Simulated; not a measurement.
A series of calculations on SrO

## 1. Relaxation

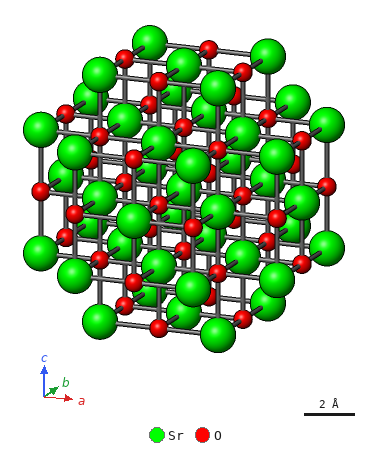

This is the input geometry for a relaxation of crystalline SrO (set up in Fm-3m). The picture is a ball-and-stick view of the conventional cell (4 times the calculation's cell), seen slightly off an axis. Lengths and directions refer to the drawn axes.

Level of theory: DFT PBE, scalar-relativistic, plane waves, PAW.

The input:
```yaml
crystal:
  lattice:
    - [0.0, 2.5663, 2.5663]
    - [2.5663, 0.0, 2.5663]
    - [2.5663, 2.5663, 0.0]
  atoms:
    - { symbol: Sr, position: [0.5, 0.5, 0.5] }
    - { symbol: O, position: [0.0, 0.0, 0.0] }
basis:
  ecutwfc: 420
kpoints:
  mp_grid: { grid: [8, 8, 8] }
hamiltonian:
  xc: pbe
scf:
  occupations: { method: gaussian, width: 0.02 }
output:
  forces: true
  stress: true
  eigenvalues: true
  write_density: true
  write_potential: true
  elf: true
  volumetric_format: npy
relax:
  adjacent_minimum: "off"
  f_tol: 0.005
  max_steps: 80
  cell: { stress_tol: 0.05 }
```

Run as
```bash
dft run input.yaml --threads 1 --pin off --max-ram 2560MiB --backend cpu --events-out ev --progress --plain --runs-dir out
```

> Predict the outcome.

The energy falls by 6.2 meV per atom in 4 accepted moves (6 points after the start). All forces vanish by symmetry, so only the cell relaxes. The pressure goes from 3.32 to 0.01 GPa. The SCF was repeated twice at an unchanged geometry on a basis and grid sized afresh for the cell, which shifted the energy by 1.5 meV per atom at most. No atom moves by more than 0.005 Å relative to the cell. Cell: a = b = c 5.133 → 5.195 Å (+1.2 %). Volume +3.7 %. Among the contacts that change: Sr1–O2 2.566 → 2.597 Å. The space group stays Fm-3m (No. 225).

History of the run:

```csv
step,"E − E(0), meV/atom","pressure, GPa","volume, Å³/atom",note
0,0.00,3.32,16.901,
1,2.09,-2.84,18.091,
2,-4.57,-0.15,17.523,
3,-4.65,0.01,17.492,
4,-6.18,0.16,17.492,"same geometry, new basis"
5,-6.13,0.01,17.523,
6,-6.23,0.01,17.523,"same geometry, new basis"
```

The end point in the same view:

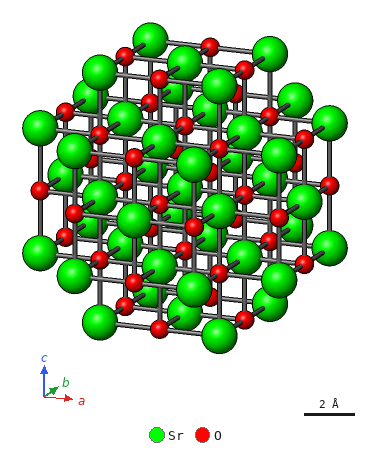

## 2. Relaxation

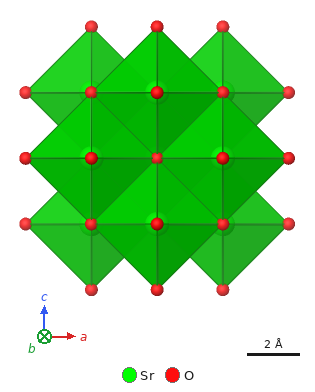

Starting structure of solid SrO (set up in Fm-3m). A polyhedral model of the conventional cell (4 times the calculation's cell), seen along the b axis. Lengths and directions refer to the drawn axes.

Computed with an electronic-structure code, DFT r2SCAN, scalar-relativistic, plane waves, PAW.

Input
```yaml
crystal:
  lattice:
    - [0.0, 2.5663, 2.5663]
    - [2.5663, 0.0, 2.5663]
    - [2.5663, 2.5663, 0.0]
  atoms:
    - { symbol: Sr, position: [0.5, 0.5, 0.5] }
    - { symbol: O, position: [0.0, 0.0, 0.0] }
basis:
  ecutwfc: 500
kpoints:
  mp_grid: { grid: [8, 8, 8] }
hamiltonian:
  xc: r2scan
scf:
  occupations: { method: gaussian, width: 0.02 }
output:
  forces: true
  stress: true
  eigenvalues: true
relax:
  adjacent_minimum: "off"
  f_tol: 0.005
  max_steps: 80
  cell: { stress_tol: 0.05 }
```

Launched with:
```bash
dft run input.yaml --threads 1 --pin off --max-ram 2560MiB --backend cpu --events-out ev --progress --plain --runs-dir out
```

**What does the optimiser find from here?**

No atom moves by more than 0.005 Å relative to the cell. The drawn cell changes as follows: a = b = c 5.133 → 5.161 Å (+0.5 %); the volume changes by +1.6 %. Near-neighbour distances that change, for instance: Sr1–O2 2.566 → 2.580 Å. The space group stays Fm-3m (No. 225). Over 2 accepted moves (3 points after the start) the energy falls by 1.3 meV per atom. All forces vanish by symmetry, so only the cell relaxes. The pressure goes from 1.54 to −0.04 GPa. The SCF was repeated once at an unchanged geometry on a basis and grid sized afresh for the cell, which shifted the energy by 0.1 meV per atom at most.

Step by step:

```tsv
step	E − E(0), meV/atom	pressure, GPa	volume, Å³/atom	note
0	0.00	1.54	16.901	
1	0.09	-1.43	17.446	
2	-1.21	-0.04	17.180	
3	-1.28	-0.04	17.180	same geometry, new basis
```

## 3. A change

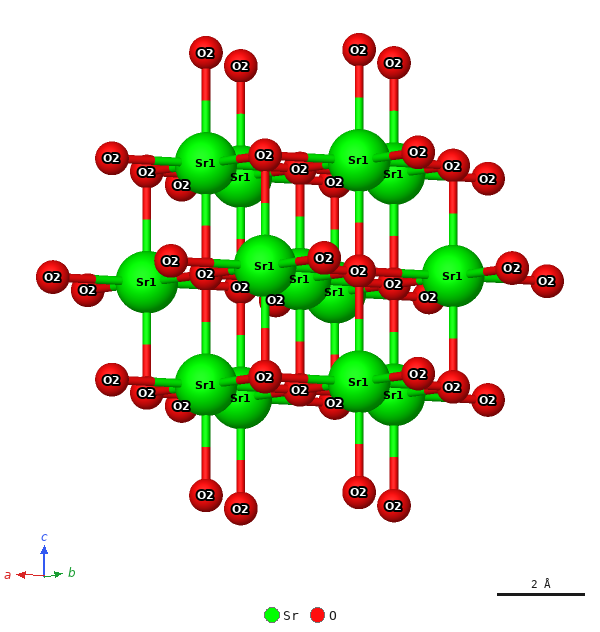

The starting point is a crystal of SrO (set up in Fm-3m). Style: ball-and-stick. Shown: the conventional cell (4 times the calculation's cell), from a free direction. Lengths and directions refer to the drawn axes.

Computed with DFT r2SCAN, scalar-relativistic, plane waves, PAW. Set-up: plane-wave cutoff 500 eV; k-point mesh 8 × 8 × 8; occupations gaussian; smearing width 0.02 eV; no spin polarisation.

Change: All lengths are scaled by −2.0 % (volume −6.0 %), the atoms keeping their fractional coordinates. No relaxation follows.

Input file:
```yaml
crystal:
  lattice:
    - [0.0, 2.5276385977, 2.5276385977]
    - [2.5276385977, 0.0, 2.5276385977]
    - [2.5276385977, 2.5276385977, 0.0]
  atoms:
    - { symbol: Sr, position: [0.5, 0.5, 0.5] }
    - { symbol: O, position: [0.0, 0.0, 0.0] }
basis:
  ecutwfc: 500
kpoints:
  mp_grid: { grid: [8, 8, 8] }
hamiltonian:
  xc: r2scan
scf:
  occupations: { method: gaussian, width: 0.02 }
output:
  forces: true
  stress: true
  eigenvalues: true
```

Run as
```bash
dft run input.yaml --threads 1 --pin off --max-ram 2560MiB --backend cpu --events-out ev --progress --plain --runs-dir out
```

> What is the effect?

Near-neighbour distances before and after: O–Sr 2.580 → 2.528 Å. The space group stays Fm-3m (No. 225). It costs 19.9 meV per atom. Pressure: 0.0 GPa before, 6.6 GPa after. All forces vanish by symmetry.

Drawn alike, the variant:

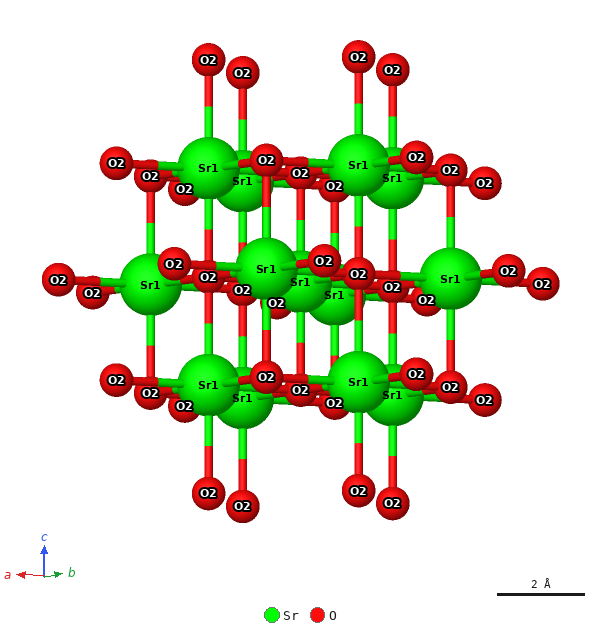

Wall-clock times with 2 atoms in the input, where recorded: r2SCAN single point (2 runs), 2.5 to 13 s each; r2SCAN cell relaxation, 9.8 s. They ran on one thread of Arm Neoverse V1. This isn't a like-for-like benchmark. The hosts were shared with other jobs. The program was a development build.
